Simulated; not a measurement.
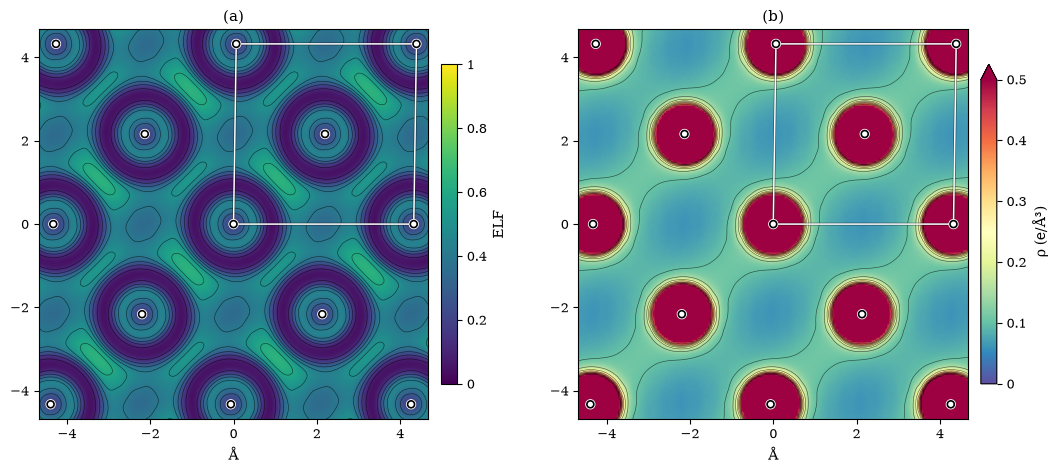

Figure. Mg. (a) electron localisation function; (b) valence charge density (pseudo) on the (110) plane of the calculation cell. Circles mark the nuclei in the plane (Mg).

Space group P6/mmm; a cell that goes back to a database of computed crystals (as listed there, or changed since), not necessarily the ambient phase.

Theory: DFT PBEsol, scalar-relativistic, plane waves, PAW.

The density is the valence pseudo-density of a PAW calculation; it isn't the true density close to the nuclei.

```
Mg
1.0
     3.08174    0.00000    0.00000
     1.54087   -2.66886   -3.03609
     1.54087    2.66886   -3.03609
Mg
2
Direct
  0.00000 0.00000 0.00000
  0.50000 0.50000 0.50000
```

Describe what can be read from this map.

- The section cuts through Mg sites.
- Mg–Mg (3.04 Å): ρ at the midpoint is about 0.09 e/Å³; the ELF reaches about 0.55 near the midpoint.
- Mg–Mg (3.08 Å): ρ at the midpoint is about 0.11 e/Å³; the ELF peaks at about 0.65 between the atoms.
- Between the atoms the lowest density in this plane is 0.06 e/Å³.

Does the calculation give a band gap?

It is metallic or semimetallic at this level of theory: no gap opens.

The PBEsol single point behind this (2 atoms in its input) took 11 s on one thread of Arm Neoverse V1, with a peak memory of 0.41 GiB. The command was `dft run input.yaml --threads 1 --pin off --max-ram 2560MiB --backend cpu --events-out ev --progress --plain --runs-dir out`. The host was shared, so the time is rough. The program was a development build.
